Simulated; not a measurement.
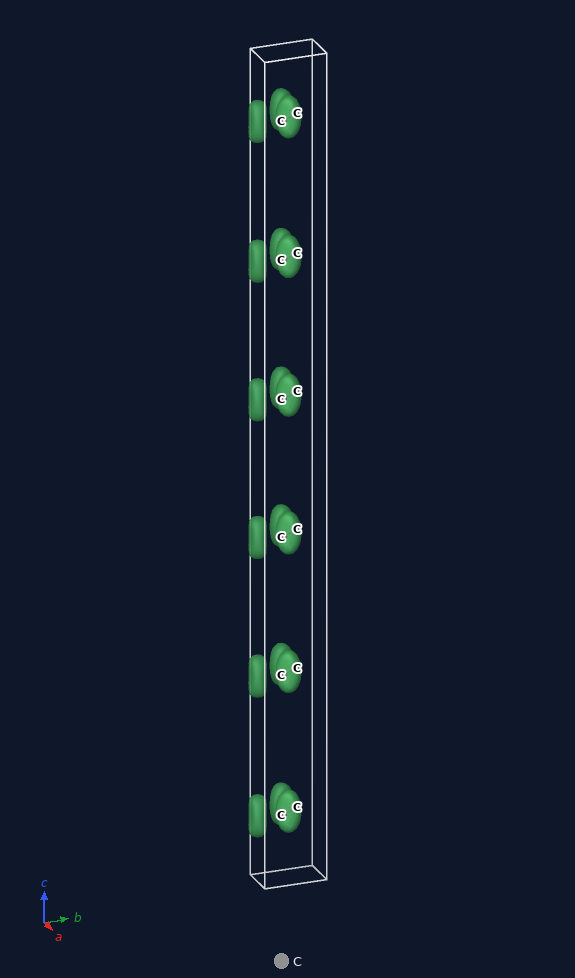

The picture shows: C (slab). Isosurface of the ELF at 0.8 (green), seen slightly off an axis. Core shells and regions of very low density are left out. Sticks mark near contacts.

The calculation used DFT PBE, scalar-relativistic, plane waves, PAW.

```yaml
crystal:
  lattice:
    - [2.51156, 0.00000, 0.00000]
    - [-1.25578, 2.17508, 0.00000]
    - [0.00000, 0.00000, 25.97537]
  atoms:
    - { symbol: C, position: [0.33333, 0.66667, 0.07995] }
    - { symbol: C, position: [0.66667, 0.33333, 0.07994] }
    - { symbol: C, position: [0.66667, 0.33333, 0.24888] }
    - { symbol: C, position: [0.33333, 0.66667, 0.24888] }
    - { symbol: C, position: [0.33333, 0.66667, 0.41666] }
    - { symbol: C, position: [0.66667, 0.33333, 0.41666] }
    - { symbol: C, position: [0.66667, 0.33333, 0.58331] }
    - { symbol: C, position: [0.33333, 0.66667, 0.58332] }
    - { symbol: C, position: [0.33333, 0.66667, 0.75110] }
    - { symbol: C, position: [0.66667, 0.33333, 0.75109] }
    - { symbol: C, position: [0.66667, 0.33333, 0.92011] }
    - { symbol: C, position: [0.33333, 0.66667, 0.92011] }
```

**What do the ELF domains correspond to?**

The surface consists of 18 regions between bonded C–C atoms (shared pairs), counted in one cell of 12 atoms. Any copies at cell faces, edges or corners count once. Profiles from the grid: C–C (1.45 Å): the ELF peaks at about 0.95 between the atoms (localised, covalent bonding).

Run time: the PBE relaxation behind this (12 atoms in its input) took 19 min of wall time on one thread of Intel Xeon at 2.5 GHz (Skylake/Cascade Lake), with a peak memory of 0.4 GiB. Launch command: `dft run input.yaml --threads 1 --pin off --max-ram 2560MiB --backend cpu --events-out ev --progress --plain --runs-dir out`. The host was shared, so the time is rough. The program was a development build.
